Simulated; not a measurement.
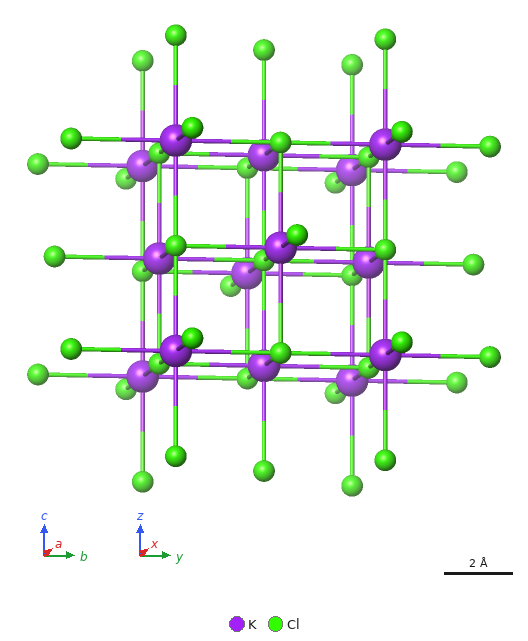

A scan of a crystal of KCl (Fm-3m): the cell is strained along y alone, with the atoms kept at their fractional coordinates. x, y and z are the Cartesian axes of the input. The picture shows the reference cell. The picture is a ball-and-stick view of the conventional cell (4 times the calculation's cell), seen along the a axis, with a slight tilt. Lengths and directions refer to the drawn axes.

Method: DFT PBE, scalar-relativistic, plane waves, PAW. Settings: plane-wave cutoff 420 eV; k-point mesh 6 × 6 × 6; occupations gaussian; smearing width 0.05 eV; no spin polarisation. Energies (free energies at the smearing named) are counted from the cell as listed in its source, which wasn't relaxed.

Input file:
```yaml
crystal:
  lattice:
    - [0.0, 3.1561, 3.1561]
    - [3.1561, 0.0, 3.1561]
    - [3.1561, 3.1561, 0.0]
  atoms:
    - { symbol: K, position: [0.0, 0.0, 0.0] }
    - { symbol: Cl, position: [0.5, 0.5, 0.5] }
basis:
  ecutwfc: 420
kpoints:
  mp_grid: { grid: [6, 6, 6] }
hamiltonian:
  xc: pbe
scf:
  occupations: { method: gaussian, width: 0.05 }
output:
  forces: true
  stress: true
  eigenvalues: true
```

**Predict the energy profile (the strain: −0.040, −0.030, −0.020, −0.010, 0.000, 0.010, 0.020, 0.030, 0.035, 0.040).**

| strain | E − E(ref) (meV/atom) |
| --- | --- |
| −0.040 | 12.6 |
| −0.030 | 7.7 |
| −0.020 | 4.1 |
| −0.010 | 1.6 |
| 0.000 | 0.0 |
| 0.010 | −0.7 |
| 0.020 | −0.7 |
| 0.030 | −0.1 |
| 0.035 | 0.4 |
| 0.040 | 1.1 |

Of the computed points the lowest is at the strain 0.01, −0.7 meV/atom. At the ends of the scan the energy is 12.6 meV/atom (−0.04) and 1.1 meV/atom (0.04). The curvature at zero strain, (1/V) d²E/dε², is about 43 GPa; it is C₂₂ with clamped ions. The distortion takes the space group from Fm-3m to I4/mmm. At the strain −0.04 the cell of the drawing goes b 6.312 → 6.060 Å.

The computed profile:

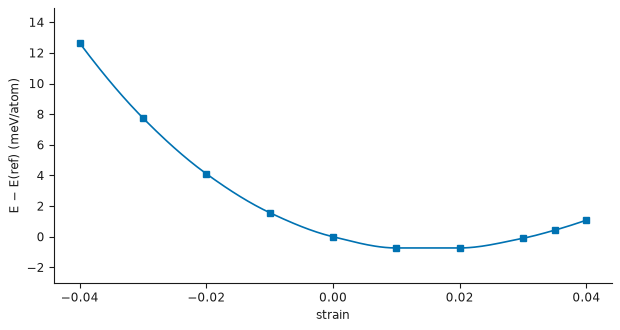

Timing: 10 of the runs behind this (PBE single point; inputs of 2 atoms) took 0.97 to 2.3 s of wall time each (median 1.3 s), on one thread of Arm Neoverse V2 (where recorded). Some hosts were shared, and the program was a development build.
